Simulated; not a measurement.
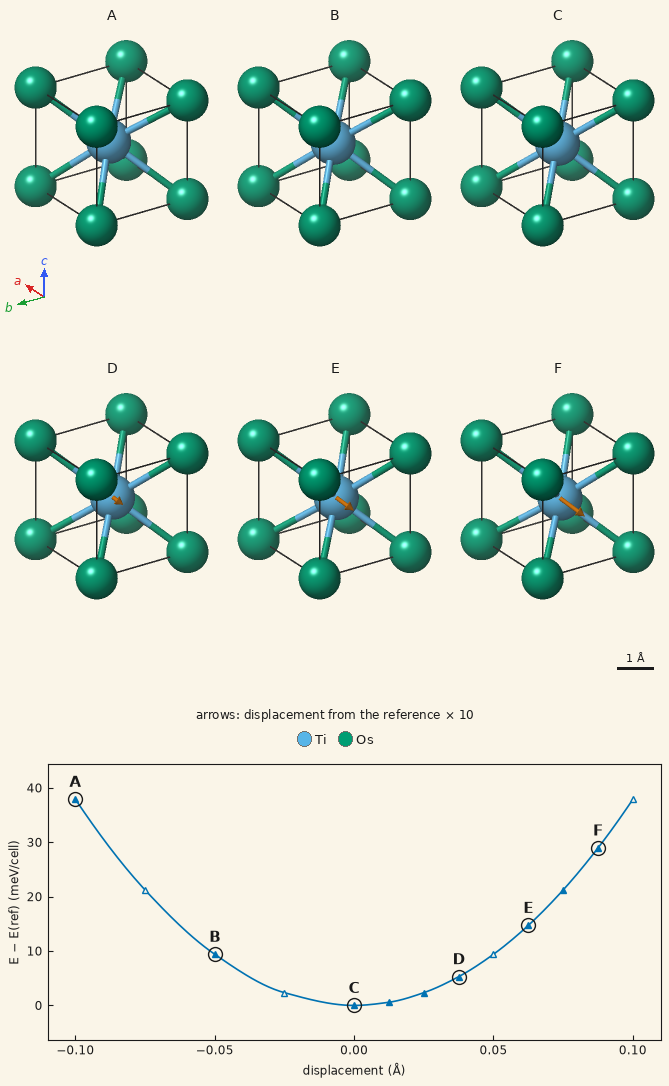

Energy scan for solid TiOs (Pm-3m), in which the whole Ti sublattice is shifted rigidly, towards the nearest copy of atom 2 (Os) at 2.667 Å, all else fixed. The lettered frames are marked on the plot. Hollow markers are points alike by symmetry, not computed again. A ball-and-stick model of the cell of the calculation, seen from a free direction. Orange arrows: displacements from the reference.

Method: DFT r2SCAN, scalar-relativistic, plane waves, PAW. Set-up: plane-wave cutoff 500 eV; k-point mesh 16 × 16 × 16; occupations gaussian; smearing width 0.15 eV; no spin polarisation. Energies (free energies at the smearing named) are counted from the cell as listed in its source, which wasn't relaxed.

Q: What does the scan show?

A: The lowest computed point lies at the displacement 0.00 Å (0.0 meV/cell). The end points stand at 37.9 meV/cell (−0.10 Å) and 37.9 meV/cell (0.10 Å). A fit over the points gives a curvature at zero of about 7.5 eV/Å² per cell. The well is symmetric. At the highest point the shortest interatomic distance is 2.57 Å, against 2.67 Å in the reference. The distortion takes the space group from Pm-3m to R3m.

Cost: 9 of the runs behind this (r2SCAN single point; inputs of 2 atoms) took 13 to 63 s of wall time each (median 46 s), on one thread of Arm Neoverse V1. Launch command: `dft run input.yaml --threads 1 --pin off --max-ram 2560MiB --backend cpu --events-out ev --progress --plain --runs-dir out`. The hosts were shared with other jobs. The program was a development build.
